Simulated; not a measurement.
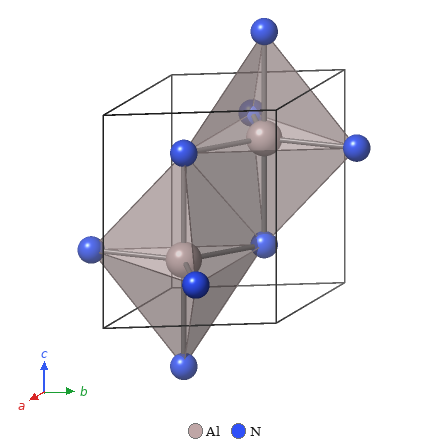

System: AlN, space group P6_3/mmc (No. 194). The picture shows the conventional cell.

Starting cell:
```cif
data_structure
_symmetry_space_group_name_H-M 'P 1'
_symmetry_Int_Tables_number 1
_cell_length_a 3.3143
_cell_length_b 3.3143
_cell_length_c 4.1869
_cell_angle_alpha 90.000
_cell_angle_beta 90.000
_cell_angle_gamma 120.000
_cell_volume 39.83
loop_
_atom_site_label
_atom_site_type_symbol
_atom_site_fract_x
_atom_site_fract_y
_atom_site_fract_z
_atom_site_occupancy
Al1 Al 0.33333 0.66667 0.75000 1
Al2 Al 0.66667 0.33333 0.25000 1
N1 N 0.33333 0.66667 0.25000 1
N2 N 0.66667 0.33333 0.75000 1
```

Method: third-order Birch-Murnaghan fit to density functional energies at scaled volumes of the given relaxed cell, shape and atoms relaxed at each volume (as far as symmetry leaves them free); energies count from the fitted minimum; plane waves with PAW datasets, Γ-centred k mesh. Level: PBE, no spin polarisation.

```
       setting     value
   wave cutoff    420 eV
        k mesh     9×9×6
   occupations  Gaussian
smearing width   0.02 eV
```

Describe the result: the energy above the minimum against volume. The volume takes the values 8.762, 9.061, 9.360, 9.659, 9.957, 10.256, 10.555, 10.953 Å³/atom.

A third-order Birch–Murnaghan fit gives V0 = 9.96 Å³/atom, B0 = 198 GPa and B′ = 4.4. The energy above the minimum is 112.0 meV/atom at volume 8.762 Å³/atom and 51.7 meV/atom at 10.953 Å³/atom; the lowest computed point is at volume 9.957 Å³/atom (−0.1 meV/atom), in a single well.

```csv
volume (Å³/atom),energy above the minimum (meV/atom)
8.762,112.0
9.061,59.5
9.360,25.0
9.659,5.8
9.957,-0.1
10.256,5.2
10.555,20.0
10.953,51.7
```

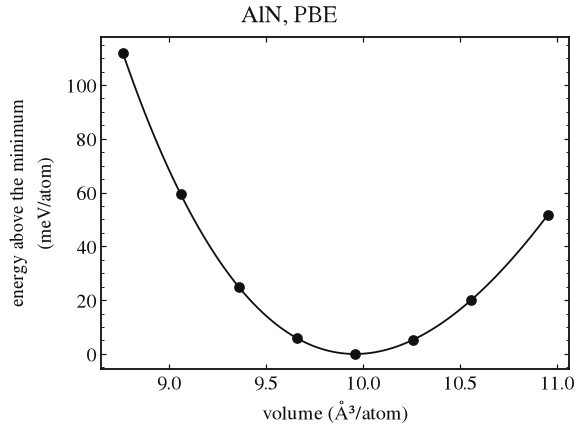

Note: odd k mesh can miss points on the zone edge.

Wall times with 4 atoms in the input, where recorded: PBE fixed-volume relaxation (7 runs), 5.6 to 6.5 s each; PBE cell relaxation, 8 s. They ran on one thread of Arm Neoverse V1. Launch command: `dft run input.yaml --threads 1 --pin off --max-ram 2560MiB --backend cpu --events-out ev --progress --plain --runs-dir out`. The times give a sense of scale, and aren't a controlled comparison. The hosts were shared, so the times are rough. The program was a development build.
